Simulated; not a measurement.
## A series of single points on AgI

System: AgI (2 atoms in the cell).
Method: DFT PBE, scalar-relativistic, plane waves, PAW, no spin polarisation.

The 7 runs differ only in the geometry, by a strain of the cell at fixed fractional positions. Against run 4, the strain is εxx = η, εyy = η and εzz = 0.72 η. The structure derives from a Materials Project entry.

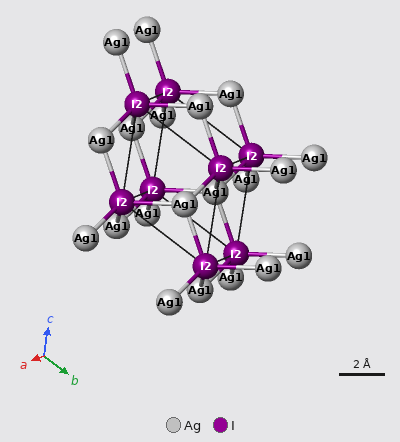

Figure 1. The structure of run 4 (ball-and-stick view of the cell of the calculation, seen slightly off an axis; neighbours outside the cell are drawn fainter; atoms are numbered from 1 in the order of the input).

**Input of run 4**
```yaml
crystal:
  lattice:
    - [-2.38345, 2.38345, 3.3584]
    - [2.38345, -2.38345, 3.3584]
    - [2.38345, 2.38345, -3.3584]
  atoms:
    - { symbol: Ag, position: [0.25, 0.75, 0.5] }
    - { symbol: I, position: [0.0, 0.0, 0.0] }
basis:
  ecutwfc: 420
kpoints:
  mp_grid: { grid: [8, 8, 8] }
hamiltonian:
  xc: pbe
scf:
  occupations: { method: gaussian, width: 0.05 }
output:
  forces: true
  stress: true
  eigenvalues: true
```

Command:
```bash
dft run input.yaml --threads 1 --pin off --max-ram 2048MiB --backend cpu --events-out ev --progress --plain --runs-dir out
```

Run 3 differs from it as follows:
```diff
-    - [-2.38345, 2.38345, 3.3584]
-    - [2.38345, -2.38345, 3.3584]
-    - [2.38345, 2.38345, -3.3584]
+    - [-2.30145, 2.30145, 3.27545]
+    - [2.30145, -2.30145, 3.27545]
+    - [2.30145, 2.30145, -3.27545]
```

**Results, with one run withheld**

```tsv
run	strain parameter η (%)	free energy per atom, from the lowest run given (meV)	pressure (GPa)	gap on the mesh (eV)
1	−6.8805	67.96	5.61	1.33
2	−5.1605	24.39	3.25	1.33
3	−3.4405	?	?	?
4	0.0000	0.00	−1.09	1.34
5	1.7200	17.17	−1.90	1.35
6	3.4384	43.10	−2.51	1.35
7	5.1588	76.12	−2.95	1.36
```

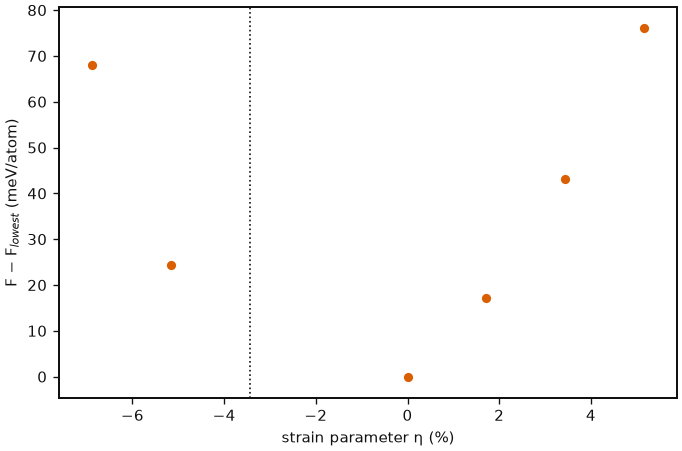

Figure 2. Free energy per atom of the runs given; the dotted line marks run 3.

Fit the runs given and predict run 3.

A cubic polynomial in the coordinate, fitted to the 6 runs given, misses them by at most 0.42 meV per atom. With x = η + 0.2873, it reads F = −2.3399 + 6.1212 x + 1.979 x² − 0.085344 x³ (meV per atom). At run 3 it gives 0.71 meV per atom, and the run itself gives 0.85. The fit has its minimum at η = −1.7040 %.

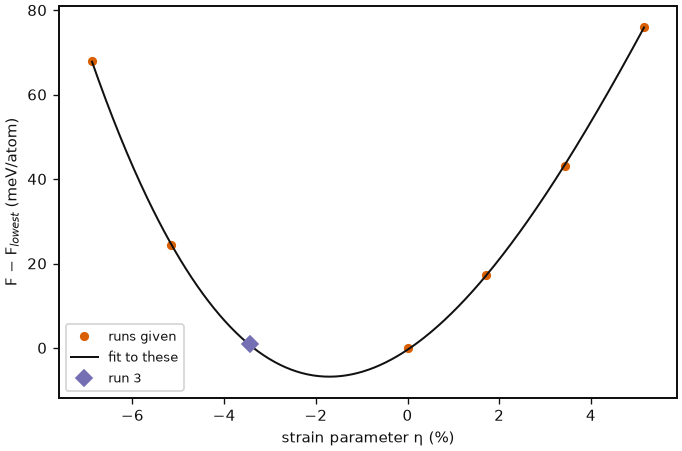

Figure 3. The fit and the withheld run.

**Output, shortened to warnings, some set-up lines, iterations and results (run 3)**
```
Basis set: ecut = 420 eV, 1363 PW (Γ), exchange–correlation on 64×64×64 points (8 copies of the dense FFT grid, shifted against one another)
Symmetry: 8 space group operations
k-points: 59 of 512 (time reversal used)
Initial density: superposition of atomic densities (neutral atoms: chi_scale 0, normalization atom), corrected by the library's trained network
[...]
SCF iter   1: F=—  HF=-15103.992868 eV  |F-HF|=—  |Δ(HF+E_count)|=         —  Δρ=9.41e-4  dr2=1.17e-3  ethr=1.77e-3  ⟨swp⟩=6.2  Hψ=6359  notcnv=0
SCF iter   2: F=—  HF=-15103.992895 eV  |F-HF|=—  |Δ(HF+E_count)|=   2.77e-5  Δρ=6.69e-4  dr2=2.82e-4  ethr=3.25e-6  ⟨swp⟩=2.9  Hψ=2715  notcnv=0
SCF iter   3: F=—  HF=-15103.992923 eV  |F-HF|=—  |Δ(HF+E_count)|=   2.77e-5  Δρ=2.75e-4  dr2=4.61e-5  ethr=7.84e-7  ⟨swp⟩=2.0  Hψ=2301  notcnv=0
SCF iter   4: F=—  HF=-15103.992949 eV  |F-HF|=—  |Δ(HF+E_count)|=   2.61e-5  Δρ=1.24e-4  dr2=1.03e-5  ethr=1.28e-7  ⟨swp⟩=2.0  Hψ=1751  notcnv=0
SCF iter   5: F=—  HF=-15103.992964 eV  |F-HF|=—  |Δ(HF+E_count)|=   1.45e-5  Δρ=3.43e-5  dr2=7.12e-7  ethr=2.86e-8  ⟨swp⟩=2.0  Hψ=1829  notcnv=0
SCF iter   6: F=-15103.992965 eV  HF=-15103.992965 eV  |F-HF|=4.40e-8  |Δ(HF+E_count)|=   1.11e-6  Δρ=4.82e-6  dr2=1.58e-8  ethr=2.78e-10  ⟨swp⟩=4.7  Hψ=6508  notcnv=0
SCF 1 converged in 6 iterations: F = -15103.992965 eV  dr2 = 1.58e-8
SCF converged after 6 iterations
Free energy (F): -15103.992965 eV
Harris-Foulkes:  -15103.992965 eV  (|F-HF|=4.40e-8)
Internal energy: -15103.992965 eV  (E = F + TS)
E sigma→0 (E₀):  -15103.992965 eV
Fermi energy:    7.284963 eV
--- Per-component energies (eV) ---
  E_band       = -784.804991
  E_kinetic    = 716.907264
  E_local      = -5538.707060  (includes V_loc(G=0)·N_el)
  E_nonlocal   = -8.060030
  E_hartree    = 2619.515452
  E_xc         = -311.528137
  E_vxc        = -361.573178  (∫ρ·V_xc dr)
  E_paw        = -8721.067631  (= ΣΔE_a)
  E_vpaw       = -832.402351  (= ΣTr[D̂ρ^β])
  E_aug_tail   = 0.000291  (compensation charges beyond the density's cutoff)
  E_ewald      = -3861.053114
  E_smearing   = -0.000000  (= −TS)
  E_closure    = 0.000000  (closes the sum)
  Σ components = -15103.992965   (vs F -15103.992965, Δ=0.00e0)
--- Forces (eV/Å), atoms counted from 1 ---
  atom   1  Ag     0.00000000    -0.00000000     0.00000000
  atom   2  I     -0.00000000     0.00000000     0.00000000
  max |Σ_I F_I| component: 3.47e-18 eV/Å
--- Stress (GPa, compression-positive) ---
        1.422212       0.000000       0.000000
        0.000000       1.422212       0.000000
        0.000000       0.000000       1.388613
  P = ⅓ Tr σ = 1.4110 GPa (14.110 kbar)
```

Time and hardware: 7 timed runs behind this (PBE single point; inputs of 2 atoms) needed 3.2 to 4.6 s of wall time each (median 3.8 s), on one thread of Intel Xeon 6975P-C (Granite Rapids). The hosts were shared, and the program was a development build.
